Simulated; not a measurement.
# Band-structure calculation, with input and output: InSe (part 1 of 2)

- system: InSe (4 atoms in the cell)
- method: DFT, HSE06, plane waves, PAW, no spin polarisation (unnamed code)

The structure derives from an entry of the Crystallography Open Database. The geometry comes from this level: r2scan-rvv10 (a point of a series of strains). It belongs to a series of runs on one base structure; here: biaxial_xy strain +2.4%.

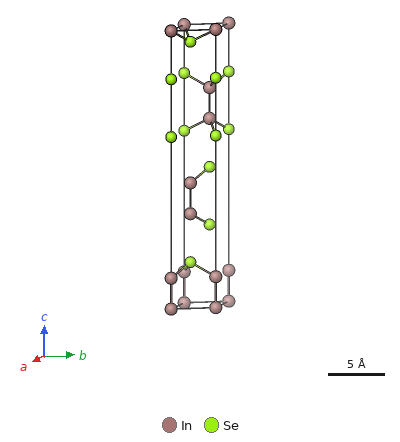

*The structure as given in the input (ball-and-stick view of the cell 3 times as large as that of the calculation, set on its symmetry axes, seen slightly off an axis).*

**Input file**
```yaml
crystal:
  lattice:
    - [2.0578059996, 1.1880748478, 8.4106659677]
    - [-2.0578059996, 1.1880748478, 8.4106659677]
    - [0.0, -2.3761496956, 8.4106659677]
  atoms:
    - { symbol: In, position: [0.0001953658, 0.0001953658, 0.0001953658] }
    - { symbol: In, position: [0.1111271604, 0.1111271604, 0.1111271604] }
    - { symbol: Se, position: [0.6186241189, 0.6186241189, 0.6186241189] }
    - { symbol: Se, position: [0.8260533548, 0.8260533548, 0.8260533548] }
kpoints:
  mp_grid: { grid: [6, 6, 6] }
  band_path:
    path:
      - [0.0, 0.0, 0.0]
      - [-0.5, -0.5, -0.5]
      - [-0.5, -0.1793653847, -0.8206346153]
      - [-0.1793653847, 0.1793653847, -0.5]
      - [0.0, 0.0, -0.5]
      - [0.0, 0.3396826923, -0.3396826923]
      - [-0.3396826923, 0.0, -0.6603173077]
      - [-0.5, 0.0, -0.5]
    npoints: 1
hamiltonian:
  xc: hse06
scf:
  occupations: { method: fermi_dirac, width: 0.02 }
  n_extra_bands: 5
output:
  forces: true
  stress: true
  eigenvalues: true
  write_density: true
  write_potential: true
  elf: true
  volumetric_format: npy
```

Machine: 4 threads of AMD EPYC (Zen 5), 32 GiB of memory available, shared host.

Launched with:
```bash
dft run input.yaml --threads 4 --pin off --max-ram 4608MiB --backend cpu --events-out ev --progress --plain --runs-dir out
```

**Log**
```
Warning: output.stress: scf.convergence.dr2_threshold = 1e-7 eV (the SCF's general default) is looser than the 4e-10 eV advised for a printed stress (1e-10 eV for each atom of the cell: 4). What an SCF threshold leaves in a stress goes as its square root, and in the free energy as the threshold itself, and one threshold admits the most on a small cell: of the crystals measured, under no hybrid functional and no lock of the moments, on runs that ended without the residual-converged pass, on stresses that held no estimate of that error, the worst erred by over 100 MPa in a component at 1e-7 eV an atom and by under 5 at 1e-10. Set scf.convergence.dr2_threshold to 4e-10 eV or tighter. The threshold is an SCF's pass mark: one that does not reach it within its budget of iterations ends unconverged, or closes short of it on a stop that the run arms, and scf.convergence.dr2_threshold's page says what that costs each kind of run
Warning: output.stress: scf.exx.energy_threshold = 1e-6 eV is looser than the 4e-8 eV advised for a stress under a hybrid functional (1e-8 eV for each atom of the cell: 4). Every SCF of the exchange loop can meet its threshold on dr2 while the loop round them stops early: no threshold on dr2 bounds what that leaves in the stress. Set scf.exx.energy_threshold to 4e-8 eV or tighter. The threshold is the loop's pass mark: a loop that does not reach it within its budget of cycles ends unconverged, and scf.exx.energy_threshold's page has the law
basis.fft_grid_basis auto: the FFT boxes are laid along the combinations [[1, -1, 0], [0, 1, 0], [0, -1, 1]] of the cell's own vectors, 4.116, 8.740 and 4.116 Å long. The dense box has 30×60×30 points. Along the cell's own vectors, as sized, it would have 60×60×60, 4.00 times as many. Of the 6 symmetry operations that the crystal satisfies within crystal.symmetry.tolerance (time reversal apart; of a slab, those that keep its plane) the dense box along the cell's own vectors carries 6, and the one as laid loses 4 of those. basis.fft_grid_basis: typed keeps the cell's own vectors: state it where this run's energies or levels are differenced outside the engine with another run's, or held beside a run that keeps those vectors. Those combinations have planes normal to reciprocal vector 3, as the cell's own vectors have. Each planar average written beside output.write_density, output.write_potential has a row for each plane of the box: 30. The volumetric files lie along those combinations, not along the cell's own vectors: a cube or XSF file states them, and fields.json those of NumPy files.
scf.n_extra_bands = 5 over 29 filled bands (N_el = 58.0): the run solves 34 bands
Engine: dft, x86_64-unknown-linux-gnu
Pseudopotentials: kind: paw
Pseudopotential: In, paw, valence charge 13, recommended cutoff 420 eV (normal), In.paw
Pseudopotential: Se, paw, valence charge 16, recommended cutoff 420 eV (normal), Se.paw
Functional definition: HSE06
  parameter a = 0.25
  parameter omega = 0.11/bohr
  exchange = pbe_x - a*pbe_x_sr(omega) + a*exact_x_sr(omega)
  correlation = pbe_c
Crystal: 4 atoms, lattice volume = 123.376 Å³
Basis set: ecut = 420 eV, 2369 PW (Γ), FFT grids on a1−a2, a2, −a2+a3, exchange–correlation on 60×120×60 points (8 copies of the dense FFT grid, shifted against one another)
Bands: 34, of which v1, the nominal top of the filled ones, is band 29 counted from 1 (28 counted from 0)
Symmetry: 6 space group operations
Space group: R3m (ITA 160), of the structure as read, at distance tolerance 5.0e-5 Å
k-points: 32 of 216 (time reversal used)
Non-local potential: In, projectors of the file, l = 0: 2, l = 1: 2, l = 2: 2, l = 3: 2
Non-local potential: Se, projectors of the file, l = 0: 2, l = 1: 2, l = 2: 3, l = 3: 1
PAW form: soft (Blöchl's): semilocal exchange-correlation on the pseudo side does not see the compensation charge
PAW frozen core: In, regenerated for the run's functional, and the local potential with it (the file was generated under x = pbe(κ = 0.804, μ = 0.2195149727645171), c = pbe(β = 0.06672455060314922))
PAW frozen core: Se, regenerated for the run's functional, and the local potential with it (the file was generated under x = pbe(κ = 0.804, μ = 0.2195149727645171), c = pbe(β = 0.06672455060314922))
PAW one-centre angular grid: In, 590 points (default); XC on 64 Gauss nodes
PAW one-centre angular grid: Se, 590 points (default); XC on 64 Gauss nodes
Initial density: superposition of atomic densities (neutral atoms: chi_scale 0, normalization atom), corrected by the library's trained network
Initial wavefunctions: pseudopotential atomic-orbital guess
Functional: x = pbe(κ = 0.804, μ = 0.2195149727645171), c = pbe(β = 0.06672455060314922), warm-up for x = pbe(κ = 0.804, μ = 0.2195149727645171) + 0.25 (exact − pbe) at short range (hse, ω = 0.20786987370883472 Å⁻¹), c = pbe(β = 0.06672455060314922); HSE06 as pw.x's `hse` composes it (authors' and Libxc's form: `xc: wpbeh`)
SCF iter   1: F=—  HF=-22135.915912 eV  |F-HF|=—  |Δ(HF+E_count)|=         —  Δρ=1.80e-3  dr2=8.94e-3  ethr=1.77e-3  ⟨swp⟩=6.2  Hψ=4333  notcnv=0
preconditioner: auto → none  [insulator: Δε(μ)=0.089 eV  Ē_g=13.440 eV  σ=0.020 eV  W_gap=0.80  n_scr=30 (ndim 8)  ℏωp=20.6 eV  f_vac=0.118  D(μ)=0.08/eV (n_scr^D=0)]
SCF iter   2: F=—  HF=-22135.917630 eV  |F-HF|=—  |Δ(HF+E_count)|=   1.72e-3  Δρ=1.32e-3  dr2=1.32e-2  ethr=1.54e-5  ⟨swp⟩=4.8  Hψ=3376  notcnv=0
iter 3 solved again at ethr=8.68e-7 eV; its pass at ethr=1.54e-5 eV (dr2=5.03e-4 eV) is discarded
SCF iter   3: F=—  HF=-22135.915329 eV  |F-HF|=—  |Δ(HF+E_count)|=   2.30e-3  Δρ=3.93e-4  dr2=5.30e-4  ethr=8.68e-7  ⟨swp⟩=4.0  Hψ=5391  notcnv=0
SCF iter   4: F=—  HF=-22135.915343 eV  |F-HF|=—  |Δ(HF+E_count)|=   1.36e-5  Δρ=1.59e-4  dr2=2.63e-5  ethr=8.68e-7  ⟨swp⟩=3.2  Hψ=2200  notcnv=0
SCF iter   5: F=—  HF=-22135.915389 eV  |F-HF|=—  |Δ(HF+E_count)|=   4.60e-5  Δρ=4.84e-5  dr2=5.30e-6  ethr=4.53e-8  ⟨swp⟩=4.0  Hψ=2704  notcnv=0
SCF iter   6: F=—  HF=-22135.915392 eV  |F-HF|=—  |Δ(HF+E_count)|=   3.06e-6  Δρ=2.53e-5  dr2=1.69e-6  ethr=9.14e-9  ⟨swp⟩=4.1  Hψ=2578  notcnv=0
SCF iter   7: F=—  HF=-22135.915393 eV  |F-HF|=—  |Δ(HF+E_count)|=   4.18e-7  Δρ=8.83e-6  dr2=1.01e-7  ethr=2.91e-9  ⟨swp⟩=3.5  Hψ=2242  notcnv=0
SCF iter   8: F=—  HF=-22135.915393 eV  |F-HF|=—  |Δ(HF+E_count)|=   1.70e-7  Δρ=2.07e-6  dr2=6.02e-9  ethr=1.75e-10  ⟨swp⟩=4.3  Hψ=3095  notcnv=0
SCF iter   9: F=-22135.915393 eV  HF=-22135.915393 eV  |F-HF|=4.26e-10  |Δ(HF+E_count)|=   8.43e-9  Δρ=4.88e-7  dr2=3.41e-10  ethr=1.04e-11  ⟨swp⟩=4.0  Hψ=2989  notcnv=0
SCF 1 converged in 9 iterations: F = -22135.915393 eV  dr2 = 3.41e-10
  greatest PAW one-centre occupation: 1.000 electrons in one spin orbital (limit 2), on the Se atom at site 3 (counted from 0), in its partial waves of l = 2
Initial density: handed on by an earlier stage of this run
Initial wavefunctions: those handed on with the density
Functional: x = pbe(κ = 0.804, μ = 0.2195149727645171) + 0.25 (exact − pbe) at short range (hse, ω = 0.20786987370883472 Å⁻¹), c = pbe(β = 0.06672455060314922); HSE06 as pw.x's `hse` composes it (authors' and Libxc's form: `xc: wpbeh`)
Exchange kernel: α = 0.2500, screened, ω = 0.2079 Å⁻¹, Wigner–Seitz truncation, v(0) = 1046.8330 eV·Å³, q-mesh 6×6×6, nearest image of the exchange supercell L = 24.69 Å, pair-density grid 24×60×24, without the augmentation charges, whose exchange is taken in its separable form by FFT convolution over the k-point mesh (the finest that the files' search goes to), smooth part of the exact exchange by density-matrix convolution
Frozen-core exchange: fock
iter 1 solved again at ethr=6.18e-5 eV; its pass at ethr=1.00e-1 eV (dr2=3.58e-2 eV) is discarded
SCF iter   1: F=—  HF=-22146.928773 eV  |F-HF|=—  |Δ(HF+E_count)|=         —  Δρ=5.29e-3  dr2=3.85e-2  ethr=6.18e-5  ⟨swp⟩=5.0  Hψ=6173  notcnv=0
preconditioner: auto → none  [insulator: Δε(μ)=0.705 eV  Ē_g=15.362 eV  σ=0.020 eV  W_gap=1.00  n_scr=30 (ndim 8)  ℏωp=20.6 eV  f_vac=0.112  D(μ)=0.00/eV (n_scr^D=0)]
SCF iter   2: F=—  HF=-22146.917200 eV  |F-HF|=—  |Δ(HF+E_count)|=   1.16e-2  Δρ=2.75e-3  dr2=2.62e-2  ethr=6.03e-5  ⟨swp⟩=4.0  Hψ=3087  notcnv=0
SCF iter   3: F=—  HF=-22146.913491 eV  |F-HF|=—  |Δ(HF+E_count)|=   3.71e-3  Δρ=1.26e-3  dr2=7.45e-3  ethr=3.91e-5  ⟨swp⟩=4.3  Hψ=2764  notcnv=0
SCF iter   4: F=—  HF=-22146.928627 eV  |F-HF|=—  |Δ(HF+E_count)|=   1.51e-2  Δρ=1.41e-3  dr2=3.22e-3  ethr=9.42e-6  ⟨swp⟩=4.0  Hψ=3092  notcnv=0
SCF iter   5: F=—  HF=-22146.928015 eV  |F-HF|=—  |Δ(HF+E_count)|=   6.12e-4  Δρ=6.85e-4  dr2=6.98e-4  ethr=5.29e-6  ⟨swp⟩=3.0  Hψ=2160  notcnv=0
SCF iter   6: F=—  HF=-22146.927883 eV  |F-HF|=—  |Δ(HF+E_count)|=   1.32e-4  Δρ=1.62e-4  dr2=6.94e-5  ethr=9.44e-7  ⟨swp⟩=3.3  Hψ=2252  notcnv=0
SCF iter   7: F=—  HF=-22146.928284 eV  |F-HF|=—  |Δ(HF+E_count)|=   4.01e-4  Δρ=1.51e-4  dr2=9.60e-5  ethr=3.80e-8  ⟨swp⟩=5.2  Hψ=3770  notcnv=0
SCF iter   8: F=-22146.928261 eV  HF=-22146.928262 eV  |F-HF|=5.17e-7  |Δ(HF+E_count)|=   2.16e-5  Δρ=2.00e-5  dr2=2.15e-6  ethr=3.80e-8  ⟨swp⟩=4.0  Hψ=2619  notcnv=0
SCF 2 stopped early in 8 iterations: F = -22146.928261 eV  dr2 = 2.15e-6
  Residual-converged pass: ⟨swp⟩=4.0  Hψ=3485  notcnv=0  max |occ|·‖R‖ = 6.2e-6 eV (tolerance 6.7e-6 eV)  dr2=2.12e-6  dr2_onsite=1.01e-7  max |Δocc| = 1.1e-13
hybrid outer 1: dexx = +1.806e-2 eV, tail = 1.06e-4 eV
Exchange kernel: α = 0.2500, screened, ω = 0.2079 Å⁻¹, Wigner–Seitz truncation, v(0) = 1046.8330 eV·Å³, q-mesh 6×6×6, nearest image of the exchange supercell L = 24.69 Å, pair-density grid 24×60×24, without the augmentation charges, whose exchange is taken in its separable form by FFT convolution over the k-point mesh (the finest that the files' search goes to), smooth part of the exact exchange by density-matrix convolution
Frozen-core exchange: fock
SCF iter   1: F=—  HF=-22146.928393 eV  |F-HF|=—  |Δ(HF+E_count)|=         —  Δρ=5.35e-5  dr2=4.72e-6  ethr=9.17e-7  ⟨swp⟩=3.5  Hψ=2329  notcnv=0
preconditioner: auto → none  [insulator: Δε(μ)=0.767 eV  Ē_g=15.351 eV  σ=0.020 eV  W_gap=1.00  n_scr=30 (ndim 8)  ℏωp=20.6 eV  f_vac=0.114  D(μ)=0.00/eV (n_scr^D=0)]
SCF iter   2: F=—  HF=-22146.928395 eV  |F-HF|=—  |Δ(HF+E_count)|=   1.94e-6  Δρ=2.92e-5  dr2=7.34e-7  ethr=6.36e-9  ⟨swp⟩=4.0  Hψ=3495  notcnv=0
SCF iter   3: F=—  HF=-22146.928396 eV  |F-HF|=—  |Δ(HF+E_count)|=   7.95e-7  Δρ=1.61e-5  dr2=2.70e-7  ethr=1.06e-9  ⟨swp⟩=3.8  Hψ=2871  notcnv=0
SCF iter   4: F=—  HF=-22146.928396 eV  |F-HF|=—  |Δ(HF+E_count)|=   4.88e-8  Δρ=5.02e-6  dr2=1.72e-8  ethr=4.33e-10  ⟨swp⟩=3.0  Hψ=2191  notcnv=0
SCF iter   5: F=—  HF=-22146.928396 eV  |F-HF|=—  |Δ(HF+E_count)|=   1.59e-8  Δρ=1.19e-6  dr2=3.10e-9  ethr=2.64e-11  ⟨swp⟩=4.2  Hψ=3068  notcnv=0
SCF iter   6: F=-22146.928396 eV  HF=-22146.928396 eV  |F-HF|=6.55e-11  |Δ(HF+E_count)|=  9.53e-10  Δρ=2.55e-7  dr2=1.57e-10  ethr=4.88e-12  ⟨swp⟩=3.2  Hψ=2277  notcnv=0
SCF 3 converged in 6 iterations: F = -22146.928396 eV  dr2 = 1.57e-10
  Residual-converged pass: ⟨swp⟩=4.0  Hψ=3170  notcnv=0  max |occ|·‖R‖ = 2.6e-7 eV (tolerance 2.7e-7 eV)  dr2=1.52e-10  dr2_onsite=3.71e-11  max |Δocc| = 1.8e-17
```

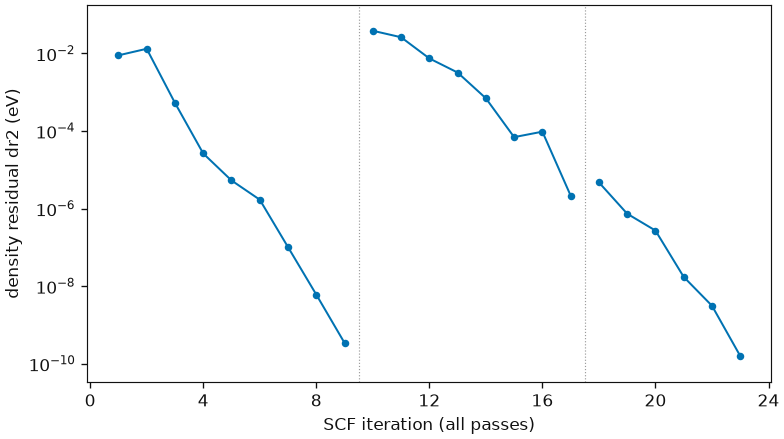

*Convergence of the self-consistent field: density residual dr2 against the SCF iteration. The run starts with a semilocal functional; after that each stretch between dotted lines is one SCF of the hybrid functional between two exact rebuilds of the exchange operator by the outer loop. Early passes are stopped at a loose threshold.*

The passes take 9, 8 and 6 iterations.

```
hybrid outer 2: dexx = +1.150e-6 eV, tail = 3.84e-8 eV, Δε = 1.36e-3 eV (about 4.87e-5 eV left of the loop's levels), ΔF = 1.89e-3 eV/Å (tail 8.01e-4)
NSCF: frozen V_eff on 8 k-points
hybrid SCF converged: 2 outer / 14 inner (+9 warm-up), last move |dexx| = 1.15e-6 eV, tail = 3.84e-8 eV
Stability not checked: this state was not tested for a lower state beside it, because the functional holds exact exchange (a hybrid, or Hartree-Fock), whose exchange loop this test does not read (fock_operator; see scf.lower_state_search)
Free energy (F): -22146.928396 eV
Frozen-core exchange: fock
Harris-Foulkes:  -22146.928396 eV  (|F-HF|=6.55e-11)
Internal energy: -22146.928396 eV  (E = F + TS)
E sigma→0 (E₀):  -22146.928396 eV
Fermi energy:    6.717303 eV
--- Per-component energies (eV) ---
  E_band       = -1091.798426
  E_kinetic    = 720.042619
  E_local      = -8098.591422  (includes V_loc(G=0)·N_el)
  E_nonlocal   = -457.725429
  E_hartree    = 3727.750488
  E_xc         = -508.060667
  E_vxc        = -314.401379  (∫ρ·V_xc dr)
  E_exx        = -201.028959  (= α·E_x^exact, valence–valence)
  E_paw        = -12071.257223  (= ΣΔE_a)
  E_vpaw       = 5.434722  (= ΣTr[D̂ρ^β])
  E_aug_tail   = -0.001156  (compensation charges beyond the density's cutoff)
  E_ewald      = -5256.937146
  E_core_change = -1.119502  (= ΣΔE_core)
  E_smearing   = -0.000000  (= −TS)
  E_closure    = -0.000000  (closes the sum)
  Σ components = -22146.928396   (vs F -22146.928396, Δ=0.00e0)
--- Forces (eV/Å), atoms counted from 1 ---
  atom   1  In     0.00000000     0.00000000    -0.06108788
  atom   2  In     0.00000000     0.00000000     0.05917815
  atom   3  Se     0.00000000    -0.00000000     0.11252434
  atom   4  Se     0.00000000    -0.00000000    -0.11063420
  max |Σ_I F_I| component: 1.96e-5 eV/Å
--- Stress (GPa, compression-positive) ---
       -1.371491       0.000000       0.000000
        0.000000      -1.371491      -0.000000
        0.000000      -0.000000       0.270180
  P = ⅓ Tr σ = -0.8243 GPa (-8.243 kbar)
--- Band table (eV; the first three rows and the last of 32) ---
  k-point 0: bands = ["-45.0078", "-45.0078", "-45.0044", "-45.0044", "-44.9658", "-44.9658", "-44.9633", "-44.9633", "-44.9500", "-44.9477", "-10.3563", "-10.1740", "-10.1740", "-10.0906", "-10.0906", "-10.0759", "-10.0759", "-9.8935", "-9.8935", "-9.8520", "-8.3672", "-7.9887", "-0.3671", "2.8171", "4.6604", "4.6604", "4.7208", "4.7208", "4.8755", "8.2456", "8.8125", "11.1221", "11.1221", "12.3438"]
```

Run time: the HSE06 single point behind this (4 atoms in its input) needed 2.2 min (wall time) on 4 threads of AMD EPYC 9R45 (Zen 5). The machine was shared, and the unnamed code was a development build.
